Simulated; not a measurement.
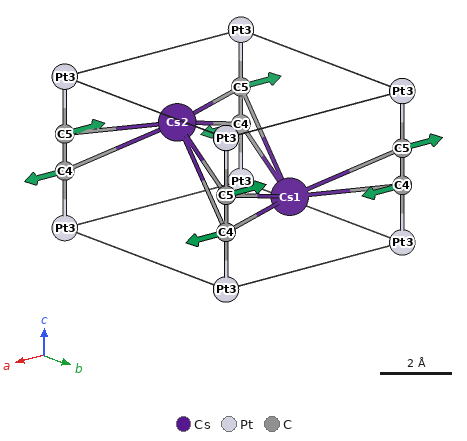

One vibrational mode of solid Cs2PtC2 at the zone centre. Displacements are drawn as green arrows; their common scale and sign are arbitrary. The picture is a ball-and-stick view of the cell of the calculation, seen from a free direction.

Method: DFT PBEsol, scalar-relativistic, plane waves, PAW.

Input file:
```yaml
crystal:
  lattice:
    - [5.583252136, 0.0, 0.0]
    - [-2.791626068, 4.8352381855, 0.0]
    - [0.0, 0.0, 5.2051465748]
  atoms:
    - { symbol: Cs, position: [0.3333333333, 0.6666666667, 0.270387452] }
    - { symbol: Cs, position: [0.6666666667, 0.3333333333, 0.729612548] }
    - { symbol: Pt, position: [0.0, 0.0, 0.0] }
    - { symbol: C, position: [0.0, 0.0, 0.3777617747] }
    - { symbol: C, position: [0.0, 0.0, 0.6222382253] }
basis:
  ecutwfc: 420
kpoints:
  mp_grid: { grid: [6, 6, 6] }
hamiltonian:
  xc: pbesol
scf:
  occupations: { method: fixed }
output:
  eigenvalues: true
phonons:
  method: dfpt
  dielectric: true
  rigid_motions: translations
  eigenvectors: true
```

Launched with:
```bash
dft run input.yaml --threads 2 --pin off --max-ram 6144MiB --backend cpu --events-out ev --progress --plain --runs-dir out
```

Frequencies are those without the non-analytic (LO–TO) term.

### Give the symmetry, activity and frequency of this mode.

This is the E_g mode (doubly degenerate; one member of the set is drawn) at 397 cm⁻¹, optical level 6 of 8, counted from below, Raman-active by symmetry. The Pt atoms stay at rest; the Cs atoms hardly move; atoms of one kind move against one another, with no net shift of their sublattice.

Time and hardware: the PBEsol phonon run behind this took 11 min on 2 threads of Intel Xeon at 2.5 GHz (Skylake/Cascade Lake), with a peak memory of 2.1 GiB. The host was shared, and the program was a development build.
